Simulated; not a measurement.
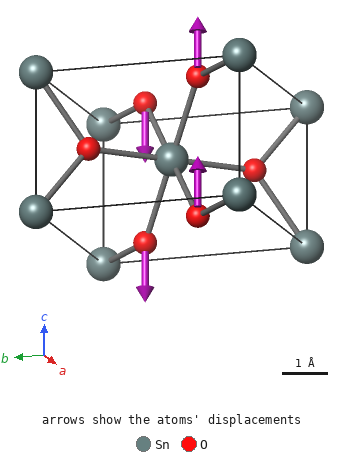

Phonons of crystalline SnO2, at the zone centre. The optical levels lie at 104, 143, 220 (×2), 271 (×2), 342, 448, 454 (×2), 545, 576 (×2), 608, 733 cm⁻¹. One mode is drawn. The purple arrows give the relative displacements of the atoms. The picture is a ball-and-stick view of the cell of the calculation, seen from a free direction.

These are results of DFT PBEsol, scalar-relativistic, plane waves, PAW, not measurements. Settings: plane-wave cutoff 420 eV; k-point mesh 6 × 6 × 8; occupations fixed; no spin polarisation.

Frequencies are those without the non-analytic (LO–TO) term.

> To which level does it belong?

The level at 454 cm⁻¹. This is the E_g mode (doubly degenerate; one member of the set is drawn), optical level 7 of 11, counted from below, Raman-active by symmetry. The Sn atoms stay at rest; atoms of one kind move against one another, with no net shift of their sublattice; it stretches short O–Sn bonds (2.07 Å).

The PBEsol phonon run behind this needed 12 min of wall time on 2 threads of Arm Neoverse V1, with a peak memory of 1.8 GiB. The host was shared, so the time is rough. The program was a development build.
